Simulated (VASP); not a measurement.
**Energy of WCl6 along an even scaling of the cell**

System: WCl6 (7 atoms in the cell).
Method: Kohn-Sham DFT of a periodic cell, PBE, VASP PAW PBE potentials, recommended, no spin polarisation (VASP 6.6.1).

The 7 runs differ only in the geometry, by an even scaling of the cell at fixed fractional positions. The structure derives from an entry of the Crystallography Open Database.

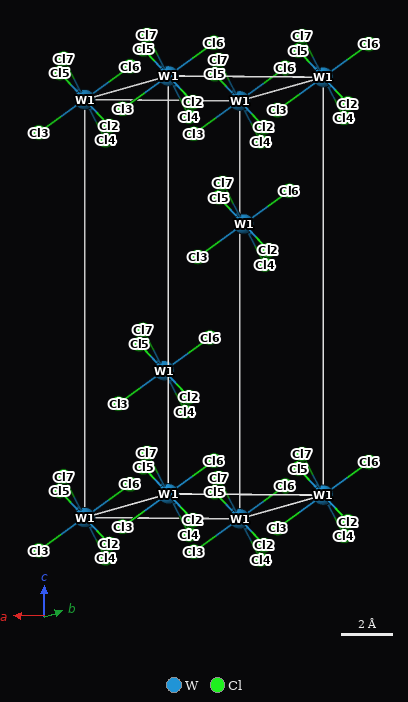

Figure 1. The structure of run 4 (ball-and-stick view of the cell 3 times as large as that of the calculation, set on its symmetry axes, seen at an oblique angle; atoms are numbered from 1 in the order of the input).

## INCAR of run 4
```
SYSTEM = WCl6
  ALGO = Normal
  EDIFF = 1E-7
  ENCUT = 520
  GGA = PE
  ISIF = 2
  ISMEAR = -1
  LASPH = .TRUE.
  LCHARG = .FALSE.
  LREAL = .FALSE.
  LWAVE = .FALSE.
  NBANDS = 37
  NELM = 80
  PREC = Accurate
  SIGMA = 0.05
```

## KPOINTS of run 4
```
k-points
0
G
  5 5 5
  0 0 0
```

## POSCAR of run 4
```
WCl6
1.0
    3.0440000000      1.7574542194      5.5600000000
   -3.0440000000      1.7574542194      5.5600000000
    0.0000000000     -3.5149084388      5.5600000000
W Cl
1 6
Direct
    0.0000000000      0.0000000000      0.0000000000
    0.9200000000      0.2150000000      0.6250000000
    0.2150000000      0.6250000000      0.9200000000
    0.6250000000      0.9200000000      0.2150000000
    0.0800000000      0.7850000000      0.3750000000
    0.7850000000      0.3750000000      0.0800000000
    0.3750000000      0.0800000000      0.7850000000
```

Command:
```bash
cat potpaw_PBE.64/W_sv/POTCAR potpaw_PBE.64/Cl/POTCAR > POTCAR
mpirun -np 1 vasp_std > vasp.out
```

Run 3 has the same physical settings and fractional positions; its lattice vectors (Å) are:
```
   3.023570    1.745659    5.522683
  -3.023570    1.745659    5.522683
   0.000000   -3.491318    5.522683
```

## Results, with one run withheld

```csv
run,volume per atom (Å³),"free energy per atom, from the lowest run given (meV)",pressure (GPa),gap on the mesh (eV)
1,23.965,146.58,13.61,1.91
2,24.475,106.77,11.31,1.89
3,24.985,?,?,?
4,25.495,47.42,7.34,1.85
5,26.005,26.61,5.63,1.83
6,26.515,10.97,4.09,1.81
7,27.025,0.00,2.69,1.78
```

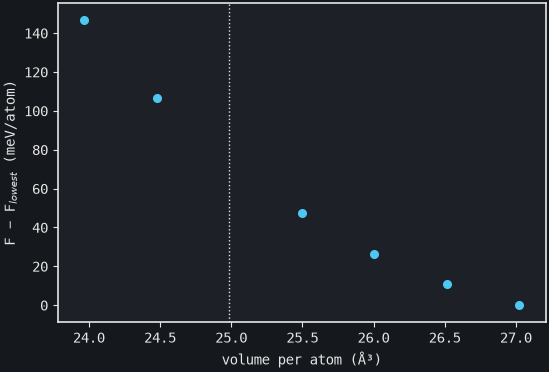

Figure 2. Free energy per atom of the runs given; the dotted line marks run 3.

What should run 3 give?

A cubic polynomial in V^(−2/3) (the Birch–Murnaghan form), fitted to the 6 runs given, misses them by under 0.01 meV per atom. With x = V^(−2/3) − 0.11530 Å⁻², it reads F = 45.271 + 15015 x + 1.0364e+06 x² + 1.68e+06 x³ (meV per atom). At run 3 it gives 73.94 meV per atom, and the run itself gives 73.94. The slope of the fit gives a pressure −dF/dV of 9.29 GPa there, and the run prints 9.22 GPa. The two needn't agree exactly: the fit is approximate, and the printed stress carries an error of its own. The fit has no minimum inside this range. The gap on the mesh goes, without turning, from 1.91 eV in run 1 to 1.78 eV in run 7; run 3 has 1.87 eV. These are gaps of this functional on this mesh, which can miss the band edges; they aren't the measured gap.

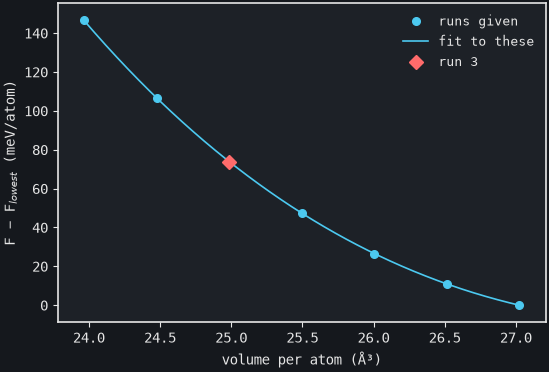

Figure 3. The fit and the withheld run.

## OSZICAR and lines of OUTCAR (run 3)
```
N       E                     dE             d eps       ncg     rms          rms(c)
DAV:   1     0.474373079325E+03    0.47437E+03   -0.26212E+04  1830   0.138E+03
DAV:   2     0.225445029282E+01   -0.47212E+03   -0.45909E+03  2186   0.319E+02
DAV:   3    -0.329833762969E+02   -0.35238E+02   -0.35055E+02  2052   0.908E+01
DAV:   4    -0.335752319877E+02   -0.59186E+00   -0.59107E+00  2143   0.135E+01
DAV:   5    -0.335873526743E+02   -0.12121E-01   -0.12119E-01  2104   0.202E+00    0.335E+01
DAV:   6    -0.297775644452E+02    0.38098E+01   -0.94850E+00  1710   0.236E+01    0.133E+01
DAV:   7    -0.294847438980E+02    0.29282E+00   -0.18075E+00  1780   0.929E+00    0.794E+00
DAV:   8    -0.293765973801E+02    0.10815E+00   -0.30377E-01  2191   0.395E+00    0.185E+00
DAV:   9    -0.293741340798E+02    0.24633E-02   -0.27404E-02  2082   0.961E-01    0.632E-01
DAV:  10    -0.293730198067E+02    0.11143E-02   -0.47829E-03  2135   0.355E-01    0.483E-01
DAV:  11    -0.293729955456E+02    0.24261E-04   -0.11359E-03  1940   0.176E-01    0.997E-02
DAV:  12    -0.293729716565E+02    0.23889E-04   -0.52086E-05  2252   0.491E-02    0.267E-02
DAV:  13    -0.293729820672E+02   -0.10411E-04   -0.19144E-05  2028   0.276E-02    0.660E-03
DAV:  14    -0.293729809893E+02    0.10778E-05   -0.20526E-06  1940   0.111E-02    0.390E-03
DAV:  15    -0.293729809308E+02    0.58513E-07   -0.24927E-07  1884   0.308E-03
   1 F= -.29372981E+02 E0= -.29372981E+02  d E =-.487390E-08
[... from OUTCAR:]
  free energy    TOTEN  =       -29.37298093 eV
  energy without entropy =      -29.37298093  energy(sigma->0) =      -29.37298093
 E-fermi :   1.5477     XC(G=0):  -8.5898     alpha+bet : -8.1094
  free  energy   TOTEN  =       -29.3729809308 eV
  energy  without entropy=      -29.3729809259  energy(sigma->0) =      -29.37298093
```

Notes: Spin–orbit coupling is left out, which matters for W.

Wall time of the runs with 7 atoms in the input: PBE equation of state (6 runs), 2.7 to 4.7 min each; PBE single point, 3.4 min. They ran on one MPI rank of Intel Xeon Platinum 8259CL (Skylake/Cascade Lake). This isn't a like-for-like benchmark. The hosts were shared, so the times are rough.
